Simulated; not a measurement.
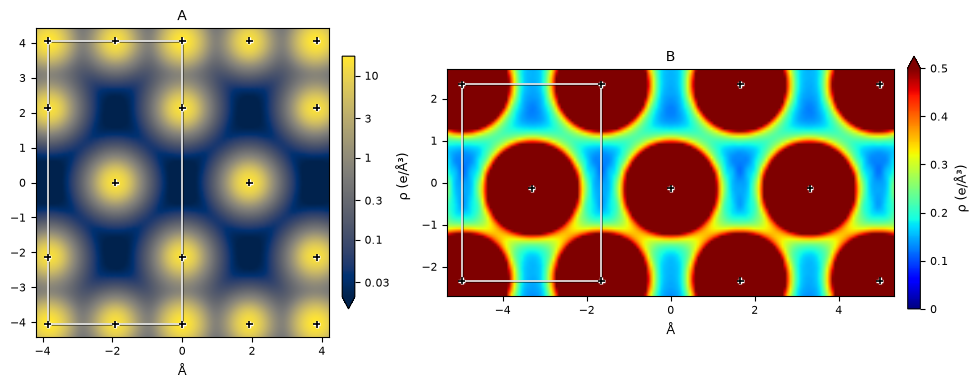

The valence pseudo-density of 2 systems, each on a plane through atoms (crosses mark nuclei in the plane).

The calculation used an electronic-structure code, DFT r2SCAN, scalar-relativistic, plane waves, PAW.

System 1: SnF4, the (010) plane of the conventional cell. Space group I4/mmm; changed on purpose from its base cell (strain -0.050 along x and y, +0.025 along z, atoms carried along); not relaxed (largest force 0.5 eV/Å); computed pressure about 13 GPa in this cell.

```yaml
crystal:
  lattice:
    - [3.84750, 0.00000, 0.00000]
    - [0.00000, 3.84750, 0.00000]
    - [0.00000, 0.00000, 8.12825]
  atoms:
    - { symbol: Sn, position: [0.00000, 0.00000, 0.00000] }
    - { symbol: Sn, position: [0.50000, 0.50000, 0.50000] }
    - { symbol: F, position: [0.00000, 0.00000, 0.23700] }
    - { symbol: F, position: [0.50000, 0.50000, 0.73700] }
    - { symbol: F, position: [0.00000, 0.00000, 0.76300] }
    - { symbol: F, position: [0.50000, 0.50000, 0.26300] }
    - { symbol: F, position: [0.00000, 0.50000, 0.00000] }
    - { symbol: F, position: [0.50000, 0.00000, 0.50000] }
    - { symbol: F, position: [0.50000, 0.00000, 0.00000] }
    - { symbol: F, position: [0.00000, 0.50000, 0.50000] }
```

System 2: Au, the (101) plane of the conventional cell. Space group P4/nmm; a cell that goes back to a database of computed crystals (as listed there, or changed since), not necessarily the ambient phase; not relaxed (largest force 0.9 eV/Å); computed pressure about −2 GPa in this cell.

```
Au
1.0
    -3.31454    0.00000    0.00000
     0.00000    0.00000   -3.31454
     0.00000   -3.31454    0.00000
Au
2
Direct
  0.00000 0.50000 0.28017
  0.50000 0.00000 0.71983
```

Question: Which map belongs to which system?

Answer: Panel A is system 1, SnF4: the plane holds Sn and F. Sn–F (1.93 Å): the density is about 0.83 e/Å³ at the midpoint. Panel B is system 2, Au: the plane holds Au. Au–Au (2.76 Å): the density is about 0.35 e/Å³ at the midpoint.

Cost: of two timed runs behind this (r2SCAN single point; inputs of 2 to 5 atoms), the shorter needed 22 s of wall time and the longer 23 s, on 1 to 2 threads of Arm Neoverse V1. Launch command of the longer: `dft run input.yaml --threads 1 --pin off --max-ram 2560MiB --backend cpu --events-out ev --progress --plain --runs-dir out`. The hosts were shared, so the times are rough. The program was a development build.
